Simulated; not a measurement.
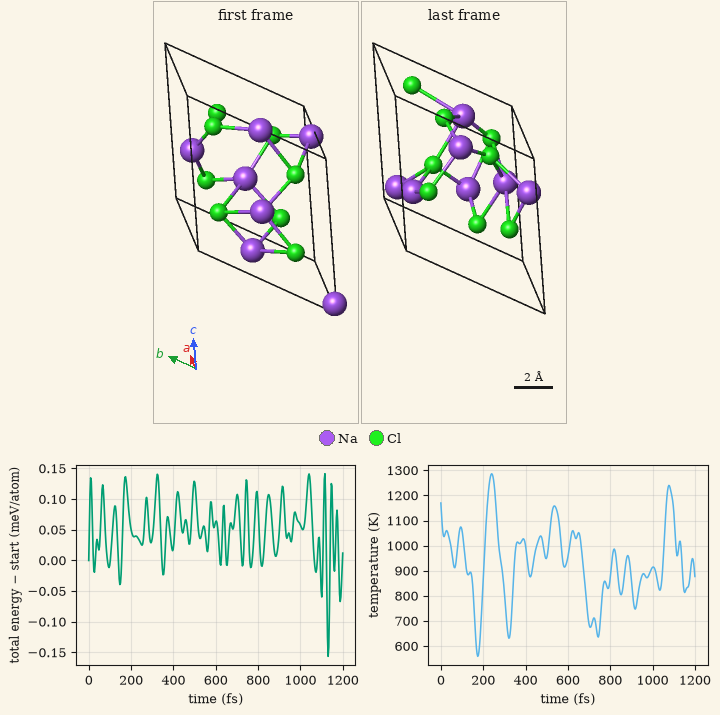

Molecular dynamics of NaCl with a Na vacancy (15 atoms in the cell), 1.20 ps long. It starts from the last geometry of an earlier run, with fresh velocities. A ball-and-stick model of the reduced simulation cell, seen from a free direction. Bonds to atoms that aren't drawn are left out. Lengths and directions refer to the drawn axes.

Theory: DFT PBE, scalar-relativistic, plane waves, PAW. Run with plane-wave cutoff 420 eV; k-point mesh 2 × 2 × 2; Fermi-Dirac smearing 0.05 eV; low-accuracy preset; constant energy (NVE); velocities drawn for 1170 K; time step 3 fs.

The input:
```yaml
accuracy: low
crystal:
  lattice:
    - [0.0, 5.903147, 5.903147]
    - [5.903147, 0.0, 5.903147]
    - [5.903147, 5.903147, 0.0]
  atoms:
    - { symbol: Na, position: [0.0023918, 0.0070428, 0.05357194] }
    - { symbol: Cl, position: [0.25669516, 0.23595286, 0.20436344] }
    - { symbol: Cl, position: [0.26748392, 0.19353401, 0.72123949] }
    - { symbol: Na, position: [0.01559628, 0.46606005, -0.01703879] }
    - { symbol: Cl, position: [0.30986465, 0.77981855, 0.22473833] }
    - { symbol: Na, position: [0.10422363, 0.48420522, 0.41974832] }
    - { symbol: Cl, position: [0.11913852, 0.80026747, 0.83618752] }
    - { symbol: Na, position: [0.57971463, 0.01365934, -0.06562125] }
    - { symbol: Cl, position: [0.73824839, 0.26070602, 0.2532791] }
    - { symbol: Na, position: [0.36054782, -0.0612869, 0.54317225] }
    - { symbol: Cl, position: [0.66817925, 0.28946618, 0.79952317] }
    - { symbol: Na, position: [0.48986945, 0.52308015, 0.02297829] }
    - { symbol: Cl, position: [0.76065441, 0.79390504, 0.27310924] }
    - { symbol: Na, position: [0.60345625, 0.52349035, 0.44743109] }
    - { symbol: Cl, position: [0.77869751, 0.67472165, 0.74966007] }
basis:
  ecutwfc: 420.0
kpoints:
  mp_grid: { grid: [2, 2, 2] }
hamiltonian:
  xc: pbe
scf:
  occupations: { method: fermi_dirac, width: 0.05 }
  lower_state_search: "off"
md:
  timestep: 3.0
  n_steps: 400
  ensemble: nve
  temperature: 1170.0
  initial_velocities: maxwell_boltzmann
  seed: 566773
```

Run as
```bash
dft run input.yaml --threads 2 --pin off --max-ram 5120MiB --backend cpu --events-out ev --progress --plain --runs-dir out
```

Q: How well is the energy conserved, and can the run be trusted?

A: The total energy stays between −0.16 and 0.14 meV per atom of its start. A straight-line fit has a slope that amounts to −0.018 meV per atom over 1.20 ps (under 0.1 % of the mean kinetic energy), its mean offset in the second half is under 0.1 %, and the ripple about the line is 0.3 % of the kinetic energy's fluctuation. With a drift under 2 % and a ripple under 7 %, the integration is accurate. The mean temperature in the second half is 900 K (standard deviation 129 K). The potential energy in the second half lies on average 32.6 meV per atom above the first frame.

Limits of the set-up: the cell has an odd number of electrons but was run without spin polarisation; the k-point mesh may be coarse for a cell with partly filled bands; the program's low-accuracy preset was used; the periodic images lie only 8.3 Å apart, so the values are limited by the cell's size.

Cost: 27 min on 2 threads of Arm Neoverse V2 (shared host), peak memory 1 GiB.
